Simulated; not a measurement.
## Geometry relaxation of Ti9S (part 2 of 2)

The same run, continued: Ti9S (slab, 10 atoms in the cell); DFT PBE, scalar-relativistic, plane waves, PAW, PAW set soft_1, no spin polarisation; cutoff 420 eV, 9×4×1 k-mesh, Gaussian smearing of 0.1 eV. The structure derives from a Materials Project entry. The input holds or restrains some coordinates.

Geometry of the input (Å; fractional positions):
```
2.8320  0.0000  0.0000
0.0000  7.9317  0.0000
0.0000  0.0000  19.9269
Ti 0.0000  0.5000  0.2007
Ti 0.5000  0.1667  0.2007
Ti 0.5000  0.8333  0.2007
Ti 0.0000  0.0000  0.3122
Ti 0.5000  0.6685  0.3109
Ti 0.5000  0.3315  0.3109
Ti 0.0000  0.5000  0.4178
Ti 0.5000  0.1666  0.4229
Ti 0.5000  0.8334  0.4229
S  0.8333  0.3333  0.5062
```

```
WARN: The output density's exchange-correlation potential varies sharply where the density is thin. Do not read a vacuum level from v_tot or v_xc, or from such a field of the output density. On a cell that repeats whose density bears no net charge and no dipole along the vacuum's axis use v_es (v_loc + v_h of the components); under efield.dipole_correction with no amplitude use v_es + v_field, which holds any external_charges[].barrier, or the levels of the report's work_function block, which leave it out; under a non-zero efield.amplitude the vacuum is tilted and has no level; on a cell that repeats and bears such a dipole with no correction it is tilted too, and efield.dipole_correction with no amplitude gives each side of its ramp a level where efield: is served; in a cell that repeats whose density bears a net charge (total_charge, or a fill off its count) it is curved and has none; of a slab under crystal.periodic whose density bears no net charge use v_es, which has a level on each side, short of where the two are joined; of another it falls or rises all the way out and has none; of a slab beside external_charges read slab_vacuum_level instead, which it has where they leave it neutral. The grid or the basis barely resolves most such structure, and the values can differ between equally converged runs; as a rule a tighter scf.convergence.dr2_threshold does not remove it. Where the density itself ripples (under the LDA too) a higher basis.ecutwfc lessens it. The files hold the spikes' plane waves up to the density's cutoff. Files: v_tot_of_output_density and the like, and their columns of v_z.tsv (output.write_potential); v_xc_of_output_density and the like, and their columns of v_comp_z.tsv (output.write_potential_components). Measured: with its Gaussian average of σ = 0.25 Å subtracted twice, the exchange-correlation potential is over 0.1 eV at 207 of the grid points where the equally averaged density (valence and model cores) is under 1e-3 e/Å³, and 0.307 eV at the most among them, at an averaged density of 5.8e-8 e/Å³. See output.write_potential in the manual, Limitations
SCF converged after 4 iterations
Free energy (F): -23395.894577 eV
Harris-Foulkes:  -23395.894577 eV  (|F-HF|=4.87e-9)
Internal energy: -23395.813716 eV  (E = F + TS)
E sigma→0 (E₀):  -23395.854147 eV
Entropy (-TS):   -0.080861 eV (-8.086 meV/atom)
Fermi energy:    2.253468 eV
Dipole field:    D = -0.018610 V/Å  (p = -0.046034 e·Å, saw-weighted, corrected)
Work function:   Φ+ = 4.7242 eV   Φ− = 4.3533 eV
Levels:          The Fermi level and band energies are counted from a zero that moves with the ramp; work functions are not
--- Per-component energies (eV) ---
  E_band       = -2634.771110
  E_kinetic    = 2639.277882
  E_local      = -82534.381836  (includes V_loc(G=0)·N_el)
  E_nonlocal   = 584.153332
  E_hartree    = 39822.174293
  E_xc         = -1131.001460
  E_vxc        = -1387.230575  (∫ρ·V_xc dr)
  E_paw        = -9991.071627  (= ΣΔE_a)
  E_vpaw       = -1579.587254  (= ΣTr[D̂ρ^β])
  E_aug_tail   = -0.000717  (compensation charges beyond the density's cutoff)
  E_efield     = 0.000428  (sawtooth field / dipole correction)
  E_vefield    = -1.350915  (∫n·V_field dr)
  E_ewald      = 27215.035987
  E_smearing   = -0.080861  (= −TS)
  E_closure    = 0.000000  (closes the sum)
  Σ components = -23395.894577   (vs F -23395.894577, Δ=0.00e0)
--- Forces (eV/Å), atoms counted from 1 ---
  atom   1  Ti    -0.00832346     0.05609015     0.29015987
  atom   2  Ti     0.00453249    -0.07531053    -0.09572736
  atom   3  Ti     0.00576250    -0.01749904    -0.13594414
  atom   4  Ti     0.00298523    -0.10685407    -0.19913320
  atom   5  Ti     0.03717607     0.06305570    -0.24490758
  atom   6  Ti     0.02296051    -0.02936327    -0.12288306
  atom   7  Ti     0.34462994     0.65089387     0.02985243
  atom   8  Ti    -0.44060750     0.04690320     0.45367246
  atom   9  Ti     0.05272357    -0.24053431     0.01928479
  atom  10  S     -0.02183985    -0.34738349     0.00564345
  max |Σ_I F_I| component: 1.77e-5 eV/Å
--- Band table (eV; the first three rows and the last of 19) ---
  k-point 0: bands = ["-54.7182", "-54.6209", "-54.4640", "-54.4143", "-54.4013", "-54.3478", "-54.2806", "-54.1467", "-54.0964", "-31.1379", "-31.0575", "-31.0461", "-30.9675", "-30.9478", "-30.9013", "-30.8921", "-30.8713", "-30.8131", "-30.7825", "-30.7018", "-30.6547", "-30.5476", "-30.5133", "-30.4678", "-30.4557", "-30.4444", "-30.4242", "-30.4228", "-30.4136", "-30.3794", "-30.2607", "-30.2552", "-30.2159", "-30.1959", "-30.1879", "-30.1154", "-11.3968", "-3.2583", "-2.1986", "-2.1202", "-1.2533", "-0.8742", "-0.8345", "-0.4094", "-0.0363", "0.2761", "0.3711", "1.3517", "1.5094", "1.5880", "1.7694", "1.8356", "1.8853", "1.9663", "2.0403", "2.0680", "2.1557", "2.2061", "2.3528", "2.4353", "2.5464", "2.6698", "2.7676", "3.0774", "3.1783", "3.3481", "3.4826", "3.5041", "3.5950"]
  k-point 1: bands = ["-54.7181", "-54.6205", "-54.4655", "-54.4147", "-54.4004", "-54.3478", "-54.2806", "-54.1459", "-54.0969", "-31.1362", "-31.0933", "-31.0528", "-31.0047", "-30.9299", "-30.8988", "-30.8803", "-30.8543", "-30.7874", "-30.7453", "-30.7015", "-30.6539", "-30.5508", "-30.5150", "-30.4788", "-30.4693", "-30.4363", "-30.4250", "-30.4214", "-30.4129", "-30.3831", "-30.2532", "-30.2511", "-30.2213", "-30.1985", "-30.1854", "-30.1334", "-11.3964", "-3.1076", "-2.2825", "-2.1106", "-1.5259", "-1.0550", "-0.4251", "-0.3205", "-0.0596", "0.2433", "0.3459", "1.0982", "1.3738", "1.5523", "1.6339", "1.7298", "1.8299", "1.9875", "2.0237", "2.1340", "2.2499", "2.3552", "2.4904", "2.5268", "2.6176", "2.7251", "2.9818", "3.0862", "3.1710", "3.2439", "3.4315", "3.4843", "3.5356"]
  k-point 2: bands = ["-54.7180", "-54.6200", "-54.4669", "-54.4151", "-54.3995", "-54.3477", "-54.2806", "-54.1451", "-54.0974", "-31.1351", "-31.1179", "-31.0549", "-31.0288", "-30.9365", "-30.9132", "-30.8579", "-30.8276", "-30.7593", "-30.7087", "-30.7012", "-30.6526", "-30.5559", "-30.5183", "-30.5079", "-30.4707", "-30.4389", "-30.4255", "-30.4200", "-30.4122", "-30.3712", "-30.2495", "-30.2435", "-30.2269", "-30.2010", "-30.1834", "-30.1551", "-11.3960", "-2.7499", "-2.6616", "-1.9195", "-1.8828", "-0.8522", "-0.5668", "-0.1814", "0.0351", "0.1682", "0.4151", "0.7806", "1.2318", "1.5976", "1.6191", "1.6816", "1.8431", "1.9043", "2.0564", "2.1067", "2.3717", "2.4410", "2.5176", "2.5696", "2.7298", "2.8206", "2.9041", "3.0540", "3.1902", "3.4121", "3.4384", "3.4666", "3.5717"]
  k-point 18: bands = ["-54.6628", "-54.5621", "-54.4078", "-54.3574", "-54.3487", "-54.2951", "-54.2362", "-54.0949", "-54.0447", "-31.1752", "-31.1266", "-31.0441", "-31.0026", "-30.9910", "-30.9483", "-30.9384", "-30.9013", "-30.8945", "-30.8807", "-30.8392", "-30.8298", "-30.7960", "-30.7644", "-30.7555", "-30.7126", "-30.6425", "-30.6019", "-30.5393", "-30.4869", "-30.4562", "-30.4501", "-30.4083", "-30.3652", "-30.2278", "-30.1668", "-30.1105", "-9.7456", "-3.2657", "-0.9781", "-0.7461", "-0.1481", "-0.0533", "0.1437", "0.3479", "0.3904", "0.5235", "0.6190", "0.6679", "0.9306", "1.0013", "1.1025", "1.2495", "1.2960", "1.5648", "1.8295", "2.1499", "2.2813", "2.4193", "2.5345", "2.5962", "2.7688", "2.9133", "3.0243", "3.1135", "3.3290", "3.4512", "3.4917", "3.8002", "3.9528"]
--- Relaxed structure (4 steps of the walk, 4 accepted, 0 SCFs on fresh bases) ---
  F+E_penalty+E_count = -23395.89457723 eV   max|allowed force component| = 5.643e-3 eV/Å
  atoms:
    - { symbol: Ti, position: [0.0, 0.5, 0.20073384160000002] }
    - { symbol: Ti, position: [0.5, 0.1666666667, 0.20073384160000002] }
    - { symbol: Ti, position: [0.5, 0.8333333333, 0.20073384160000002] }
    - { symbol: Ti, position: [0.0, 0.0, 0.3122110455] }
    - { symbol: Ti, position: [0.5, 0.6684928875000001, 0.3108725352000001] }
    - { symbol: Ti, position: [0.5, 0.3315071125, 0.3108725352000001] }
    - { symbol: Ti, position: [0.0, 0.5, 0.4177589340000001] }
    - { symbol: Ti, position: [0.5, 0.16663642940000004, 0.42289020540000005] }
    - { symbol: Ti, position: [0.5, 0.8333635706, 0.42289020540000005] }
    - { symbol: S, position: [0.8333333333, 0.3333030960000001, 0.5089082221175502] }
```

## Trajectory as extended XYZ (Å, eV, eV/Å), 4 frames, from step=1 to step=4
```
10
Lattice="2.8320 0.0000 0.0000 0.0000 7.9317 0.0000 0.0000 0.0000 19.9269" Properties=species:S:1:pos:R:3:forces:R:3 step=1 energy=-23395.87822
Ti    0.0000    3.9658    4.0000   -0.0080   0.0610   0.2909
Ti    1.4160    1.3219    4.0000    0.0059  -0.0738  -0.0943
Ti    1.4160    6.6097    4.0000    0.0052  -0.0187  -0.1338
Ti    0.0000    0.0000    6.2214    0.0045  -0.1130  -0.2031
Ti    1.4160    5.3023    6.1947    0.0365   0.0734  -0.2526
Ti    1.4160    2.6294    6.1947    0.0238  -0.0334  -0.1309
Ti    0.0000    3.9658    8.3246    0.4455   0.9131  -0.3352
Ti    1.4160    1.3217    8.4269   -0.5606  -0.1223   0.2250
Ti    1.4160    6.6100    8.4269    0.0546  -0.2485   0.0225
S     2.3600    2.6436   10.0869   -0.0074  -0.4378   0.6133
10
Lattice="2.8320 0.0000 0.0000 0.0000 7.9317 0.0000 0.0000 0.0000 19.9269" Properties=species:S:1:pos:R:3:forces:R:3 step=2 energy=-23395.89266
Ti    0.0000    3.9658    4.0000   -0.0082   0.0579   0.2903
Ti    1.4160    1.3219    4.0000    0.0050  -0.0746  -0.0953
Ti    1.4160    6.6097    4.0000    0.0056  -0.0182  -0.1354
Ti    0.0000    0.0000    6.2214    0.0035  -0.1090  -0.2003
Ti    1.4160    5.3023    6.1947    0.0370   0.0669  -0.2476
Ti    1.4160    2.6294    6.1947    0.0233  -0.0311  -0.1261
Ti    0.0000    3.9658    8.3246    0.3772   0.7353  -0.0881
Ti    1.4160    1.3217    8.4269   -0.4790  -0.0077   0.3790
Ti    1.4160    6.6100    8.4269    0.0533  -0.2436   0.0202
S     2.3600    2.6436   10.1225   -0.0176  -0.3759   0.2039
10
Lattice="2.8320 0.0000 0.0000 0.0000 7.9317 0.0000 0.0000 0.0000 19.9269" Properties=species:S:1:pos:R:3:forces:R:3 step=3 energy=-23395.89458
Ti    0.0000    3.9658    4.0000   -0.0083   0.0561   0.2901
Ti    1.4160    1.3219    4.0000    0.0045  -0.0753  -0.0957
Ti    1.4160    6.6097    4.0000    0.0058  -0.0175  -0.1359
Ti    0.0000    0.0000    6.2214    0.0030  -0.1070  -0.1990
Ti    1.4160    5.3023    6.1947    0.0372   0.0634  -0.2448
Ti    1.4160    2.6294    6.1947    0.0230  -0.0295  -0.1233
Ti    0.0000    3.9658    8.3246    0.3447   0.6515   0.0300
Ti    1.4160    1.3217    8.4269   -0.4406   0.0464   0.4537
Ti    1.4160    6.6100    8.4269    0.0527  -0.2407   0.0192
S     2.3600    2.6436   10.1410   -0.0219  -0.3474   0.0060
10
Lattice="2.8320 0.0000 0.0000 0.0000 7.9317 0.0000 0.0000 0.0000 19.9269" Properties=species:S:1:pos:R:3:forces:R:3 step=4 energy=-23395.89458
Ti    0.0000    3.9658    4.0000   -0.0083   0.0561   0.2902
Ti    1.4160    1.3219    4.0000    0.0045  -0.0753  -0.0957
Ti    1.4160    6.6097    4.0000    0.0058  -0.0175  -0.1359
Ti    0.0000    0.0000    6.2214    0.0030  -0.1069  -0.1991
Ti    1.4160    5.3023    6.1947    0.0372   0.0631  -0.2449
Ti    1.4160    2.6294    6.1947    0.0230  -0.0294  -0.1229
Ti    0.0000    3.9658    8.3246    0.3446   0.6509   0.0299
Ti    1.4160    1.3217    8.4269   -0.4406   0.0469   0.4537
Ti    1.4160    6.6100    8.4269    0.0527  -0.2405   0.0193
S     2.3600    2.6436   10.1410   -0.0218  -0.3474   0.0056
```

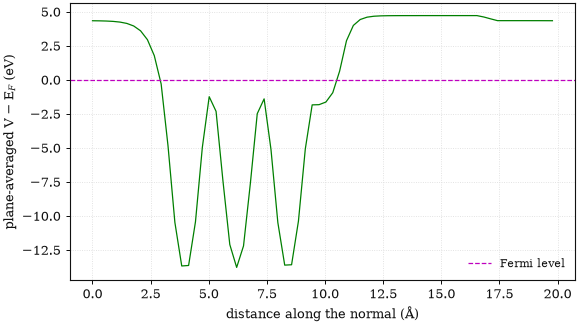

Fig. 1: Plane average of the electrostatic potential energy of an electron across the cell, from the Fermi level. The vacuum level lies 4.72 eV above the Fermi level on the upper side and 4.35 eV on the lower.

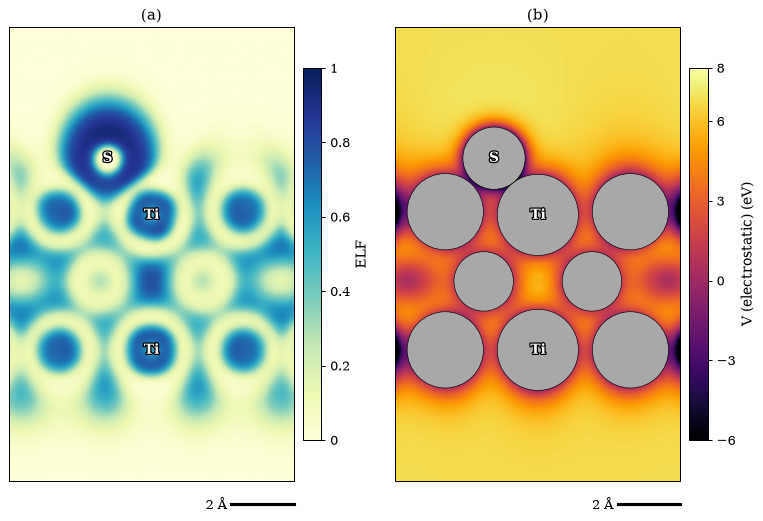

Fig. 2: (a) electron localisation function; (b) electrostatic potential (local pseudopotential plus Hartree) felt by an electron on the (11̄0) plane of the calculation cell, a cut from vacuum to vacuum. Grey discs, where drawn, cover atomic cores. Ti–S (2.30 Å): the ELF is about 0.45 at the midpoint. The strong features right at Ti lie inside the PAW spheres (semicore, d or f shells) and say nothing about bonding. In a PAW calculation such maps are meaningful between the atoms, not at the nuclei.

## Summary

- outcome: converged under the restraints of the input
- electrons treated: 114
- free energy: −23395.8946 eV
- work function, top face: 4.72 eV
- work function, bottom face: 4.35 eV
- Fermi energy: 2.253 eV
- gap on the k-point mesh: none (metallic)
- final volume: 447.60 Å³
- work function (upper face): 4.72 eV
- largest force (length of the vector) at the end, held atoms and coordinates included: 0.737 eV/Å
- hardware: 4 threads of Arm Neoverse V1, 24 GiB of memory available, shared host
- wall time: 90 s (CPU time 5.9 min)
- peak memory: 1.2 GiB

## Notes

Warnings of the run: the exchange-correlation potential is rough where the density is thin.
